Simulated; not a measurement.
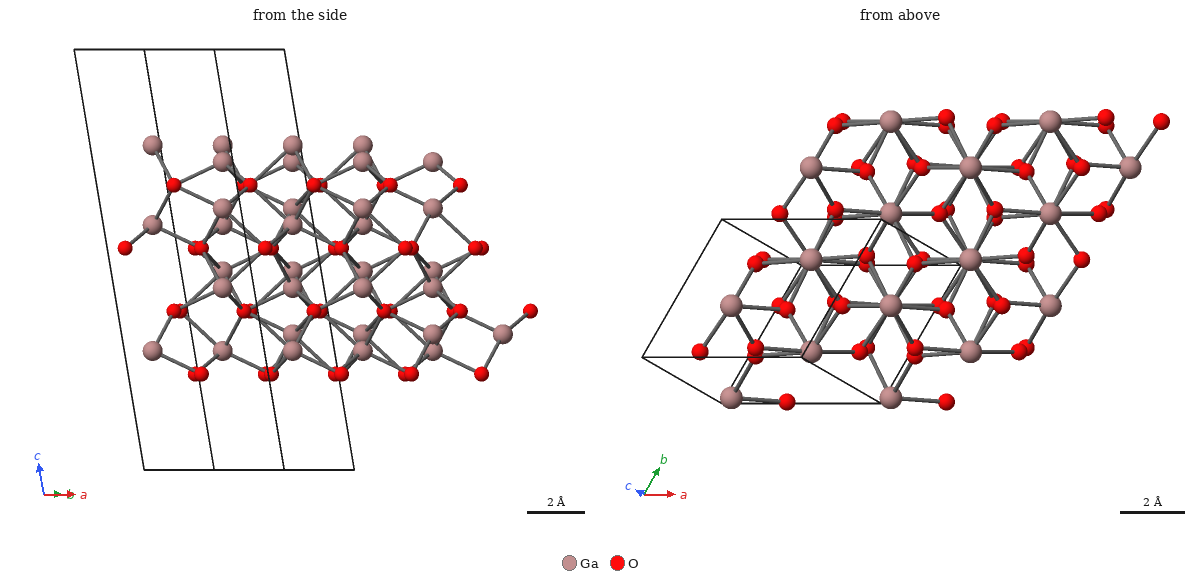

A ball-and-stick picture of a periodic slab, seen from the side and from above. The surface normal points up in side views; the box is the simulation cell. 2×2 cells are drawn in the plane, with atoms at the edges repeated.

The cell holds 8 Ga, 12 O.

Q: How is each face terminated?

A: The top face ends in Ga, the bottom face in O. The faces differ, so the slab can carry a dipole.

Q: What is its extent along the surface normal?

A: About 8 Å from the lowest to the highest atom, with about 7 Å of vacuum to the next image.

The initial geometry was a structure as deposited in the Crystallography Open Database. The crystal was then opened or pressed together across a cut. An electronic-structure calculation with the program was run on it.

At this level of theory the run's own cell isn't at rest (forces up to 2.1 eV/Å), so its distances can differ from those at equilibrium, the more so the softer the solid.

The r2SCAN single point behind this (20 atoms in its input) needed 76 s on 2 threads of AMD EPYC 9R45 (Zen 5), with a peak memory of 2.1 GiB. The host was shared with other jobs. The program was a development build.
